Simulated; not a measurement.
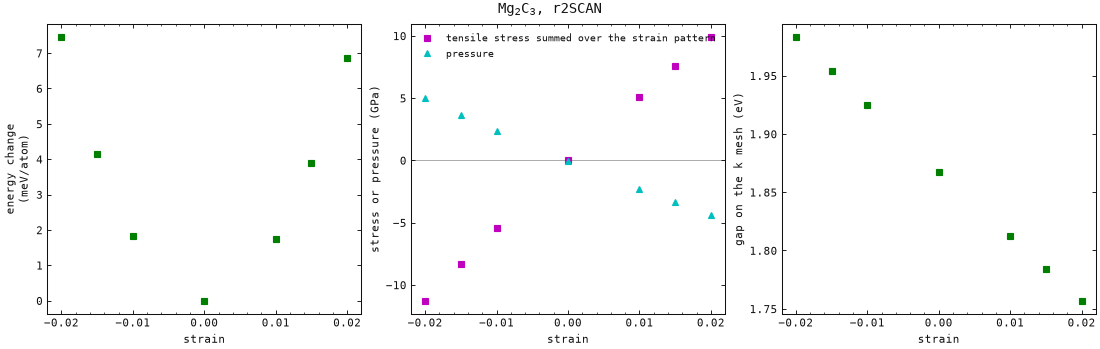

Plotted: energy change, tensile stress summed over the strain pattern, pressure and gap on the k mesh against strain for Mg₂C₃, space group C2/m (No. 12).

Structure:
```
CELL_PARAMETERS angstrom
2.38702 -2.33941 -0.00634
2.38702 2.33941 -0.00634
-1.22536 0.00000 4.85842
ATOMIC_POSITIONS crystal
Mg 0.80824 0.80824 0.19843
Mg 0.19176 0.19176 0.80157
C 0.30417 0.30417 0.26146
C 0.69583 0.69583 0.73854
C 0.50000 0.50000 0.50000
```

Calculation: homogeneous strain of a crystal along one Voigt pattern with engineering shear, fractional coordinates fixed, by plane-wave density functional theory with PAW datasets, free energies less that of the undisturbed cell, pressure positive in compression; scalar-relativistic. Level: r2SCAN, no spin polarisation.

```csv
setting,value
wave cutoff,500 eV
k mesh,8×8×6
occupations,Gaussian
smearing width,0.05 eV
k shift,"(0, 0, 0) (mesh steps)"
start,relaxed
strain pattern,"(0, 0, 1, 0, 0, 0) (xx yy zz yz xz xy with engineering shear)"
```

The points at strain −0.0050, 0.0050 and 0.0175 are left out of the plot. What values does the calculation give there?

| strain | energy change (meV/atom) | tensile stress summed over the strain pattern (GPa) | pressure (GPa) | gap on the k mesh (eV) |
| --- | --- | --- | --- | --- |
| −0.0050 | 0.45 | −2.7 | 1.163 | 1.896 |
| 0.0050 | 0.45 | 2.6 | −1.163 | 1.839 |
| 0.0175 | 5.27 | 8.7 | −3.849 | 1.771 |

Time and hardware: 9 of the runs behind this (r2SCAN single point; inputs of 5 atoms) needed 12 to 16 s of wall time each (median 12 s), on one thread of Arm Neoverse V2. Launch command: `dft run input.yaml --threads 1 --pin off --max-ram 2560MiB --backend cpu --events-out ev --progress --plain --runs-dir out`. The hosts were shared with other jobs. The program was a development build.
